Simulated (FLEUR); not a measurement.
# Energy of NbTe2 along an even scaling of the cell

System: NbTe2 (P-3m1, 3 atoms in the cell).
Method: Kohn-Sham DFT of a periodic cell, PBEsol, all-electron, no spin polarisation (FLEUR MaX-R8.1 (later development tree)).

The 7 runs differ only in the geometry, by an even scaling of the cell at fixed fractional positions. The structure derives from a Materials Project entry.

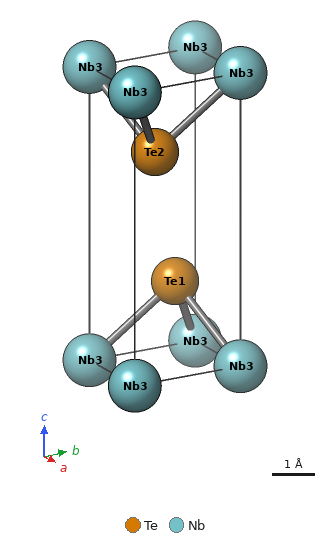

Figure 1. The structure of run 4 (ball-and-stick view of the cell of the calculation, seen slightly off an axis; atoms are numbered from 1 in the order of the input). An atom can appear more than once, as a periodic image.

**Input of run 4**
```
<?xml version="1.0" encoding="UTF-8" standalone="no"?>
<fleurInput fleurInputVersion="0.39">
   <comment>
      NbTe2                                                                                               
   </comment>
   <calculationSetup>
      <cutoffs Kmax="4.34" Gmax="13.4" GmaxXC="13.4" numbands="0"/>
      <scfLoop itmax="60" minDistance="0.00001" maxIterBroyd="15" imix="Anderson" alpha="0.05" precondParam="0.0" spinf="2.0" sdNocoIR="T"/>
      <coreElectrons ctail="T" frcor="F" kcrel="0" coretail_lmax="0"/>
      <xcFunctional name="PBEs" relativisticCorrections="F"/>
      <magnetism jspins="1"/>
      <soc l_soc="F" theta="0.0" phi="0.0" spav="F"/>
      <expertModes spex="0" secvar="F"/>
      <geometryOptimization l_f="T" forcealpha="1.0" forcemix="BFGS" epsdisp="0.0005" epsforce="0.0002"/>
      <ldaU l_linMix="F" mixParam="0.05" spinf="1.0"/>
   </calculationSetup>
   <cell>
      <bzIntegration valenceElectrons="57.0" mode="hist" fermiSmearingEnergy="0.00183747">
         <kPointListSelection listName="default-1"/>
         <!-- k-points included here -->
         <xi:include xmlns:xi="http://www.w3.org/2001/XInclude" href="kpts.xml"> </xi:include>
      </bzIntegration>
      <!-- symmetry operations included here -->
      <xi:include xmlns:xi="http://www.w3.org/2001/XInclude" href="sym.xml"> </xi:include>
      <bulkLattice scale="1.0">
         <bravaisMatrix>
            <row-1>    7.0306581662890961     0.0000000000000000     0.0000000000000000</row-1>
            <row-2>   -3.5153290830500614     6.0887285772528630     0.0000000000000000</row-2>
            <row-3>    0.0000000000000000     0.0000000000000000    13.5082658909376594</row-3>
         </bravaisMatrix>
      </bulkLattice>
   </cell>
   <atomSpecies>
      <species name="Tellurium (Te)" element="Te" atomicNumber="52">
         <mtSphere radius="2.26" gridPoints="771" logIncrement="0.017"/>
         <atomicCutoffs lmax="9" lnonsphr="9"/>
         <electronConfig flipSpins="F">
            <coreConfig>(1s1/2) (2s1/2) (2p1/2) (2p3/2) (3s1/2) (3p1/2) (3p3/2) (4s1/2) (3d3/2) (3d5/2)</coreConfig>
            <valenceConfig>(4p1/2) (4p3/2) (5s1/2) (4d3/2) (4d5/2) (5p1/2) (5p3/2)</valenceConfig>
            <stateOccupation state="(5p1/2)" spinUp="0.666667" spinDown="0.666667"/>
            <stateOccupation state="(5p3/2)" spinUp="1.333333" spinDown="1.333333"/>
         </electronConfig>
         <energyParameters s="5" p="5" d="5" f="4"/>
         <lo type="SCLO" l="1" n="4" eDeriv="0"/>
         <lo type="SCLO" l="1" n="4" eDeriv="1"/>
         <lo type="SCLO" l="2" n="4" eDeriv="0"/>
         <lo type="SCLO" l="2" n="4" eDeriv="1"/>
         <lo type="SCLO" l="0" n="5" eDeriv="2"/>
         <lo type="SCLO" l="3" n="4" eDeriv="2"/>
      </species>
      <species name="Niobium (Nb)" element="Nb" atomicNumber="41">
         <mtSphere radius="2.51" gridPoints="857" logIncrement="0.015"/>
         <atomicCutoffs lmax="10" lnonsphr="10"/>
         <electronConfig flipSpins="F">
            <coreConfig>(1s1/2) (2s1/2) (2p1/2) (2p3/2) (3s1/2) (3p1/2) (3p3/2) (3d3/2) (3d5/2)</coreConfig>
            <valenceConfig>(4s1/2) (4p1/2) (4p3/2) (5s1/2) (4d3/2) (4d5/2)</valenceConfig>
            <stateOccupation state="(5s1/2)" spinUp="0.500000" spinDown="0.500000"/>
            <stateOccupation state="(4d3/2)" spinUp="0.800000" spinDown="0.800000"/>
            <stateOccupation state="(4d5/2)" spinUp="1.200000" spinDown="1.200000"/>
         </electronConfig>
         <energyParameters s="5" p="5" d="4" f="4"/>
         <lo type="SCLO" l="0" n="4" eDeriv="0"/>
         <lo type="SCLO" l="1" n="4" eDeriv="0"/>
         <lo type="SCLO" l="1" n="4" eDeriv="1"/>
         <lo type="SCLO" l="2" n="4" eDeriv="2"/>
         <lo type="SCLO" l="3" n="4" eDeriv="2"/>
      </species>
   </atomSpecies>
   <atomGroups>
      <atomGroup species="Tellurium (Te)">
         <relPos label="                   1">1.000/3.000 -1.000/3.000 .2543677700</relPos>
         <relPos label="                   2">-1.000/3.000 1.000/3.000 -.2543677700</relPos>
         <force calculate="T" relaxXYZ="TTT"/>
      </atomGroup>
      <atomGroup species="Niobium (Nb)">
         <relPos label="                   3">.0000000000 .0000000000 .0000000000</relPos>
         <force calculate="T" relaxXYZ="TTT"/>
      </atomGroup>
   </atomGroups>
   <output dos="F" band="F" slice="F">
      <checks vchk="F" cdinf="F"/>
      <bandDOS minEnergy="-.5*Htr" maxEnergy="0.5*Htr" sigma="0.015" storeEVData="T"/>
      <vacuumDOS vacdos="F" integ="F" star="F" nstars="0" locx1="0.0" locy1="0.0" locx2="0.0" locy2="0.0" nstm="0" tworkf="0.0"/>
      <unfoldingBand unfoldBand="F" supercellX="1" supercellY="1" supercellZ="1"/>
      <plotting iplot="0" polar="F">
         <plot TwoD="T" vec1="  1.0  0.0  0.0" vec2="  0.0  1.0  0.0" vec3="  0.0  0.0  1.0" zero="  0.0  0.0  0.0" file="plot"/>
      </plotting>
      <chargeDensitySlicing numkpt="0" minEigenval="0.0" maxEigenval="0.0" nnne="0" pallst="F"/>
      <specialOutput eonly="F"/>
      <moessbauerParams electricFieldGradient="T" isomerShift="T" coreHyperfine="T" valenceHyperfine="T"/>
      <magneticCircularDichroism mcd="F" energyLo="-10.0" energyUp="0.0"/>
   </output>
  <!-- We include the file relax.xml here to enable relaxations (see documentation) -->
  <xi:include xmlns:xi="http://www.w3.org/2001/XInclude" href="relax.xml"> <xi:fallback/> </xi:include>
</fleurInput>
```

Command:
```bash
inpgen -f crystal.txt -profile fastHighL; fleur_MPI
```

Run 2 has the same physical settings and fractional positions; its lattice vectors (Å) are:
```
   3.670181    0.000000    0.000000
  -1.835091    3.178470    0.000000
   0.000000    0.000000    7.051656
```

**Results, with one run withheld**

| run | volume per atom (Å³) | free energy per atom, from the lowest run given (meV) |
| --- | --- | --- |
| 1 | 26.849 | 0.00 |
| 2 | 27.421 | ? |
| 3 | 27.992 | 2.96 |
| 4 | 28.563 | 12.96 |
| 5 | 29.134 | 27.79 |
| 6 | 29.706 | 47.01 |
| 7 | 30.277 | 70.09 |

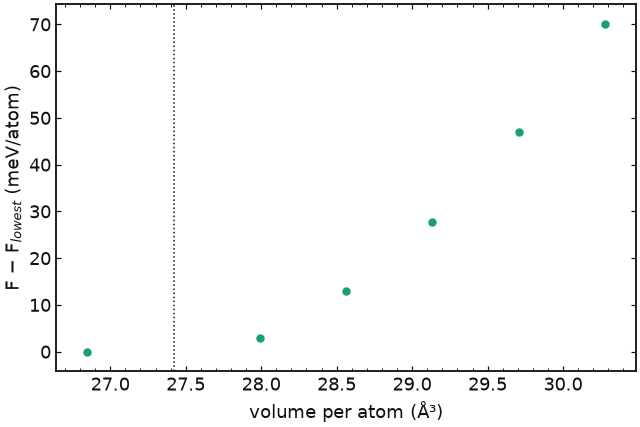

Figure 2. Free energy per atom of the runs given; the dotted line marks run 2.

What should run 2 give?

A cubic polynomial in V^(−2/3) (the Birch–Murnaghan form), fitted to the 6 runs given, misses them by at most 0.01 meV per atom. With x = V^(−2/3) − 0.10664 Å⁻², it reads F = 16.465 − 9750.1 x + 1.2934e+06 x² + 2.4996e+06 x³ (meV per atom). At run 2 it gives −1.57 meV per atom, and the run itself gives −1.51. The fit has its minimum at 27.273 Å³ per atom, where V d²F/dV² gives 84.1 GPa. Cell shape and fractional positions are held, so this is the stiffness under even scaling; the relaxed bulk modulus wasn't computed and can be far lower in a crystal of layers, chains or molecules like this one.

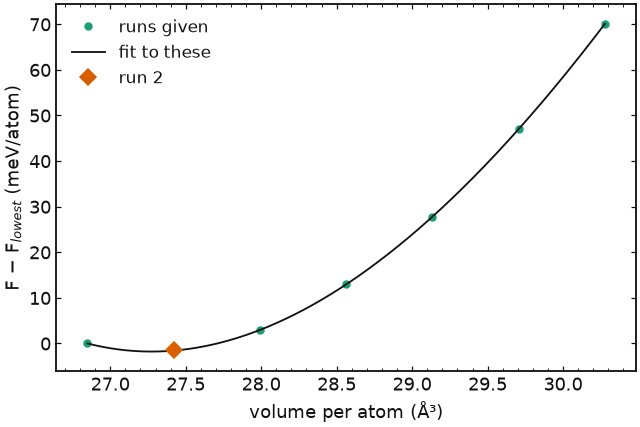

Figure 3. The fit and the withheld run.

**Output (run 2)**
```
Welcome to FLEUR        (www.flapw.de)
      MaX-Release 8.1          (www.max-centre.eu)

 ========== k-point set info ==========
 Selected k-point list: default-1
 k-point list type: mesh
 8 x 8 x 4
 Number of k points: 35

 ------------Calculation Setup---------------------------
 Number of MPI-tasks      :            1
 Number of PE/node        :            1
 Number of OMP-threads    :            1
 Most efficient MPI parallelization for:
           1           5           7          35
 Additional eigenvalue parallelization possible
 Number of basis functions:          913
 Approximate size of matrices (H+S) per k-point:         0.012 GB
 --------------------------------------------------------

 Iteration:     1   Distance:       8.89299061 me/bohr^3

 Iteration:     2   Distance:       7.84313354 me/bohr^3

 Iteration:     3   Distance:       4.25820142 me/bohr^3

 Iteration:     4   Distance:       4.60891436 me/bohr^3

 Iteration:     5   Distance:       2.56146308 me/bohr^3

 Iteration:     6   Distance:       0.72044695 me/bohr^3

 Iteration:     7   Distance:       1.12837807 me/bohr^3

 Iteration:     8   Distance:       0.20462948 me/bohr^3

 Iteration:     9   Distance:       0.15855626 me/bohr^3

 Iteration:    10   Distance:       0.03811609 me/bohr^3

 Iteration:    11   Distance:       0.04484289 me/bohr^3

 Iteration:    12   Distance:       0.00198994 me/bohr^3

 Iteration:    13   Distance:       0.00185296 me/bohr^3

 Iteration:    14   Distance:       0.00045673 me/bohr^3

 Iteration:    15   Distance:       0.00018694 me/bohr^3

 Iteration:    16   Distance:       0.00013066 me/bohr^3

 Iteration:    17   Distance:       0.00004950 me/bohr^3

 Iteration:    18   Distance:       0.00002207 me/bohr^3

 Iteration:    19   Distance:       0.00000611 me/bohr^3

 ********************************************************************
 Run finished successfully
 Stop message:
   all done
 ********************************************************************
```

Wall time of the runs with 3 atoms in the input: PBEsol equation of state (6 runs), 3.9 to 4.9 min each; PBEsol single point, 5.9 min. They ran on one thread of Arm Neoverse V1. Each time covers all that its run computed. The hosts were shared, so the times are rough.
